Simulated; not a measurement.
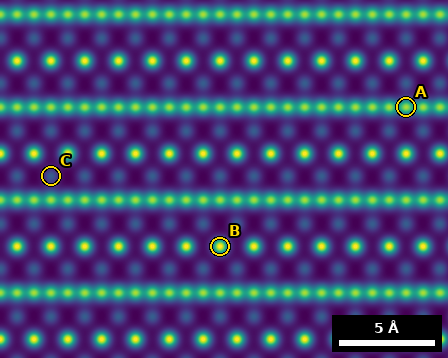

Integrated-DPC-like image of LuSi$_{2}$Rh$_{2}$ (I4/mmm, No. 139) along [210]. Simulated as the projected potential of neutral atoms (B = 0.3 Å²) blurred by a 0.50 Å probe, the thin-sample limit of integrated differential phase contrast. Structure used: coordinates from a relaxation with the program, DFT, PAW plane waves, r2scan.

```yaml
crystal:
  lattice:
    - [4.00951, 0.00000, 0.00000]
    - [0.00000, 4.00951, 0.00000]
    - [0.00000, 0.00000, 9.83508]
  atoms:
    - { symbol: Rh, position: [0.50000, 0.00000, 0.75000] }
    - { symbol: Rh, position: [0.00000, 0.50000, 0.75000] }
    - { symbol: Lu, position: [0.00000, 0.00000, 0.00000] }
    - { symbol: Si, position: [0.50000, 0.50000, 0.87929] }
    - { symbol: Si, position: [0.00000, 0.00000, 0.62071] }
    - { symbol: Rh, position: [0.00000, 0.50000, 0.25000] }
    - { symbol: Rh, position: [0.50000, 0.00000, 0.25000] }
    - { symbol: Lu, position: [0.50000, 0.50000, 0.50000] }
    - { symbol: Si, position: [0.00000, 0.00000, 0.37929] }
    - { symbol: Si, position: [0.50000, 0.50000, 0.12071] }
```

Name the elements in each circled column.

Answer. A: Rh (1 Rh per 8.97 Å along the beam; about 85 % of the brightest peak). B: Lu (1 Lu per 8.97 Å along the beam; the brightest kind). C: Si (1 Si per 8.97 Å along the beam; about 30 % of the brightest peak). Brightness is counted from the darkest point of the image.

Cost: the run behind this (5 atoms in its input) took 1.8 min (wall time) on 2 threads (processor not recorded). The command was `dft run input.yaml --threads 2 --pin off --max-ram 3584MiB --backend cpu --events-out ev --progress --plain --runs-dir out`. The program was a development build.
